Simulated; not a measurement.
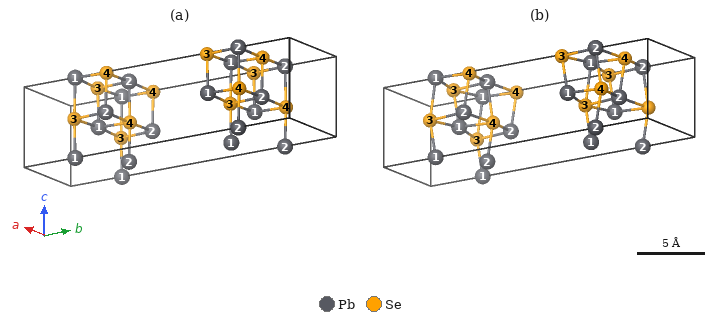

Left: a symmetric starting cell of PbSe. Right: the same structure after one change, at the same scale. The picture is a ball-and-stick view of the conventional cell (4 times the calculation's cell), seen from a free direction. Lengths and directions refer to the drawn axes.

The calculation used DFT PBE, scalar-relativistic, plane waves, PAW. Settings: plane-wave cutoff 420 eV; k-point mesh 6 × 6 × 6; occupations gaussian; smearing width 0.02 eV; no spin polarisation.

Which change leads from the left to the right?

Answer. The cell is strained by +0.7 % along a, −0.6 % along b, −1.0 % along c (volume −0.9 %) and atoms are displaced by up to 0.34 Å (root mean square over those that move 0.25 Å) relative to the cell: Pb2 0.10 Å along [0 −2 3], Se3 0.34 Å along [0 −2 −1]. No relaxation follows. The starting cell wasn't computed here and needn't be at equilibrium, so the pressure needn't be due to the change alone.

And its effect?

Answer. The pressure is −1.1 GPa (not all of it need come from the change, since the unchanged cell can be under pressure at this level too). The principal stresses (compression positive) are −0.3 GPa along c, −1.2 GPa along a, −1.9 GPa along b. The largest forces, 0.7 eV/Å, act on Se3 and Se4; on Se3 it points along [0 2 1]. The forces mostly point back along the displacements (cosine −0.92). Near-neighbour distances before and after: Pb–Se 2.830 → 3.055 Å, Pb–Se 3.208 → 3.284 Å, Pb–Se 3.120 → 3.184 Å, Pb–Se 3.045 → 2.987 Å. The space group stays Fmm2 (No. 42).

The PBE single point behind this (4 atoms in its input) took 11 s (wall time) on one thread (processor not recorded). The command was `dft run input.yaml --threads 1 --pin off --max-ram 1331MiB --backend cpu --events-out ev --progress --plain --runs-dir out`. The program was a development build.
